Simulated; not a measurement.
Si₇Ge

Input file:

```
crystal:
  lattice:
    - [-5.3427094894, 0.0686721326, -5.435616437]
    - [0.0303815683, -5.3551500611, -5.3973258727]
    - [-5.4495039273, -5.5002350632, 0.1754665704]
  atoms:
    - { symbol: Si, position: [0.3758490046, 0.3739919963, 0.3710624162] }
    - { symbol: Si, position: [0.8755870654, 0.8718198671, 0.8723733963] }
    - { symbol: Si, position: [0.4994869122, -0.0007515766, 0.5010944178] }
    - { symbol: Si, position: [0.0002463058, 0.5004834993, -0.0004686659] }
    - { symbol: Si, position: [0.5025797793, 0.4983157074, -1.57272e-05] }
    - { symbol: Si, position: [0.9994012776, 1.0032232105, 0.4996137179] }
    - { symbol: Si, position: [-0.0005091835, 0.4985396149, 0.5008294664] }
    - { symbol: Si, position: [0.4977208182, -4.1869e-06, 0.0006539717] }
    - { symbol: Si, position: [0.8766099156, 0.3752028627, 0.3713769635] }
    - { symbol: Si, position: [0.3776575788, 0.8751955188, 0.8760616888] }
    - { symbol: Si, position: [0.3732123023, 0.3721177962, 0.8805652094] }
    - { symbol: Si, position: [0.8742292258, 0.8723375584, 0.3775503854] }
    - { symbol: Si, position: [0.3736749532, 0.8765077352, 0.3768442925] }
    - { symbol: Si, position: [0.8740839079, 0.3840342701, 0.8714932024] }
    - { symbol: Ge, position: [0.4993367621, 0.4984541854, 0.5030273158] }
    - { symbol: Ge, position: [1.0008333746, 1.0005319413, 0.9979379491] }
basis:
  ecutwfc: 420
kpoints:
  mp_grid: { grid: [6, 6, 6] }
hamiltonian:
  xc: pbesol
scf:
  occupations: { method: gaussian, width: 0.03 }
output:
  forces: true
  stress: true
  eigenvalues: true
  write_density: true
  write_potential: true
  elf: true
  volumetric_format: npy
relax:
  adjacent_minimum: "off"
  f_tol: 0.01
  max_steps: 80
  cell: { stress_tol: 0.1 }
```

Launched as:

```sh
dft run input.yaml --threads 2 --pin off --max-ram 5120MiB --backend cpu --events-out ev --progress --plain --runs-dir out
```

The fields are those of the run's last geometry, not of the input's.

Space group P-43m; a cell that goes back to a database of computed crystals (as listed there, or changed since), not necessarily the ambient phase.

Computed with DFT PBEsol, scalar-relativistic, plane waves, PAW.

What will maps of the valence pseudo-density and electron localisation function show?

Answer. Si–Si (2.36 Å): the density is about 0.56 e/Å³ at the midpoint; the ELF peaks at about 0.95 between the atoms (localised, covalent bonding).
Si–Ge (2.39 Å): ρ is about 0.54 e/Å³ halfway; the ELF peaks at about 0.90 between the atoms (a covalent bond).

Does the calculation give a band gap?

Answer. It is gapped, with a Kohn–Sham gap of 0.28 eV on the k-point mesh (the band edges may lie off the mesh, which would make the gap smaller).

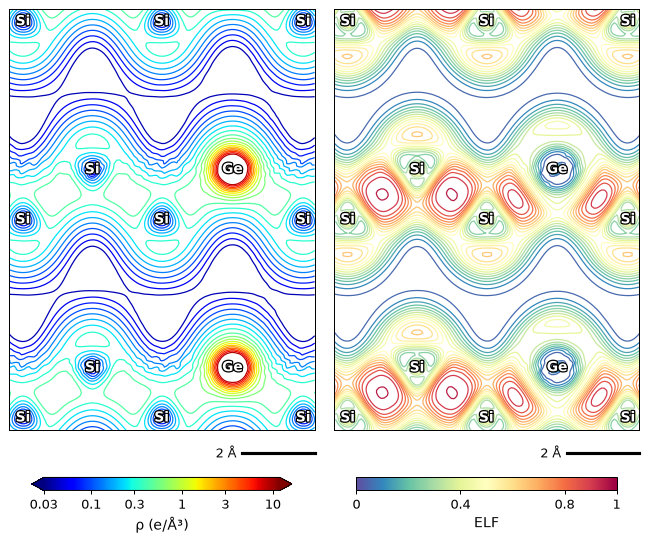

Computed valence pseudo-density and electron localisation function on the (101̄) plane of the calculation cell, in this order. 

In a PAW calculation such maps are meaningful between the atoms, not at the nuclei.

Cost: the PBEsol cell relaxation behind this (16 atoms in its input) took 9.5 min of wall time on 2 threads of Intel Xeon Platinum 8259CL (Skylake/Cascade Lake), with a peak memory of 1.7 GiB. The host was shared, and the program was a development build.
